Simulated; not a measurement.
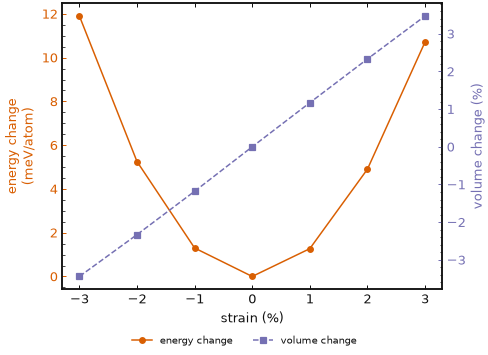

The picture above shows the energy change and volume change against strain for VH₂, space group Fm-3m (No. 225).

Cell as given: a = 2.945 Å, b = 2.945 Å, c = 4.164 Å, α = 90.00°, β = 90.00°, γ = 90.00°; 6 atoms.

How it was computed, with an electronic-structure code: energy, stress and cell of a relaxed crystal along a series of strains, atoms and what the cell freedom names relaxed within the symmetry; plane waves with PAW datasets, Γ-centred k mesh; energies extrapolated to zero smearing. Level: PBEsol, no spin polarisation.

```
       setting                      value
   wave cutoff                     420 eV
        k mesh                    12×12×8
   occupations                   Gaussian
smearing width                     0.1 eV
   strain kind    biaxial in the ab plane
  cell freedom  length and tilt of c free
```

Give the values behind the plot as a table.

```
strain (%)  energy change (meV/atom)  volume change (%)
        -3                     11.90              -3.44
        -2                      5.25              -2.33
        -1                      1.30              -1.18
         0                      0.00               0.00
         1                      1.27               1.17
         2                      4.90               2.33
         3                     10.71               3.47
```

Wall time of the runs with 6 atoms in the input: PBEsol single point, 3.2 s on one thread of Intel Xeon 6975P-C (Granite Rapids); PBEsol cell relaxation (6 runs), 26 to 42 s each on one thread of Arm Neoverse V1. Each time covers all that its run computed. The hosts were shared with other jobs. The program was a development build.
